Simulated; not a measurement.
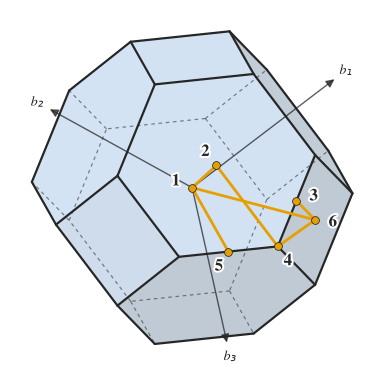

Crystal: Si, coordinates from a relaxation with DFT PBE, scalar-relativistic, plane waves, PAW. The first Brillouin zone of a face-centred cubic lattice (cF; extended symbol cF2) is drawn with its special points numbered. The drawing is computed from the coordinates (standard cell, symmetry found to 0.002 Å).

a = 5.470 Å, b = 5.470 Å, c = 5.470 Å, α = 90.00°, β = 90.00°, γ = 90.00°.

Labels and path follow the convention of Hinuma et al. (2017), as computed by seekpath; the arrows show the directions of the reciprocal primitive vectors b₁, b₂, b₃, in which coordinates are given.

**Which special point is each number?**

```
no.  label      coordinates
  1      Γ        (0, 0, 0)
  2      L  (1/2, 1/2, 1/2)
  3      U  (5/8, 1/4, 5/8)
  4      W  (1/2, 1/4, 3/4)
  5      K  (3/8, 3/8, 3/4)
  6      X    (1/2, 0, 1/2)
```

A run of the PBE cell relaxation behind this (2 atoms in its input) took 8.6 s of wall time on one thread of Arm Neoverse N1. The host was shared with other jobs. The program was a development build.
